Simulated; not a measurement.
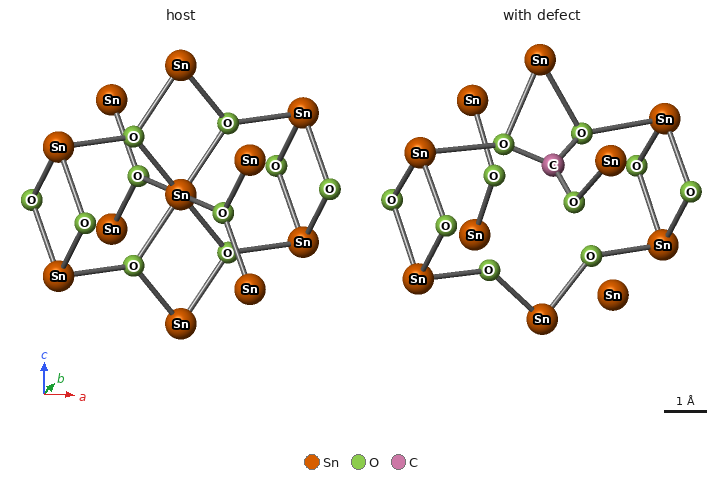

Left: perfect SnO2. Right: the same region with one point defect, after relaxing the atoms in a supercell of 24 sites. A ball-and-stick model of the atoms within 3.8 Å of one point, seen slightly off an axis.

Method: DFT PBE, scalar-relativistic, plane waves, PAW. (plane-wave cutoff 420 eV; k-point mesh 3 × 3 × 3; occupations gaussian; smearing width 0.01 eV; collinear spin) The cell is small and the k-mesh coarse, so the numbers are rough. A uniform background neutralises the charged cell. The axes drawn are those of the host's conventional cell.

Q: What kind of defect was made?

A: A tin atom is replaced by carbon.

The charge state of the cell is −1.

Q: How does the lattice respond?

A: In the host the Sn atom has 6 O at 2.09 Å; the C atom ends with 3 O at 1.26 to 1.33 Å. Of the host's atoms, an oxygen atom moves furthest from its site, by 0.51 Å.

Cost: of two of the runs behind this (inputs of 24 atoms), the shorter took 4.1 s of wall time and the longer 2.8 min, on 4 threads of Intel Xeon 6975P-C (Granite Rapids) or Intel Xeon Platinum 8488C (Sapphire Rapids). The machines were shared, and the program was a development build.
